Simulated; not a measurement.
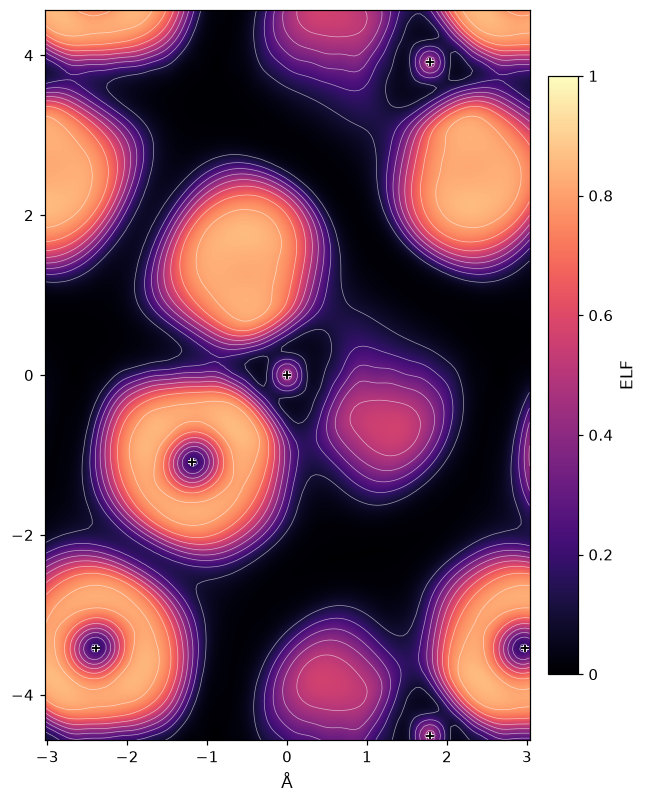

The ELF on a plane through atoms (crosses mark nuclei in the plane).

Method: DFT LDA, scalar-relativistic, plane waves, PAW.

Candidates:
A. HgTe, a = 6.45 Å, b = 6.45 Å, c = 6.45 Å, α = 90.00°, β = 90.00°, γ = 90.00°. Space group F-43m; a generated structure, not necessarily the stable one.
B. ZrIr, a = 3.25 Å, b = 3.25 Å, c = 3.25 Å, α = 90.00°, β = 90.00°, γ = 90.00°. Space group Pm-3m; computed without spin polarisation.
C. SiO₂, a = 4.87 Å, b = 4.87 Å, c = 5.36 Å, α = 90.00°, β = 90.00°, γ = 120.00°. Space group P3₁21.

Q: Which system is this?

A: Candidate C: SiO₂ on the (110) plane of the conventional cell, which holds Si and O. Si–O (1.61 Å): the ELF peaks at about 0.85 between the atoms; a shared but strongly polarised pair.

Cost: 3 timed runs behind this (inputs of 2 to 9 atoms) took 1.2 to 24 s of wall time each, on 1 to 8 threads of Intel Xeon Platinum 8375C (Ice Lake) or Intel Xeon Platinum 8488C (Sapphire Rapids). The hosts were shared with other jobs. The program was a development build.
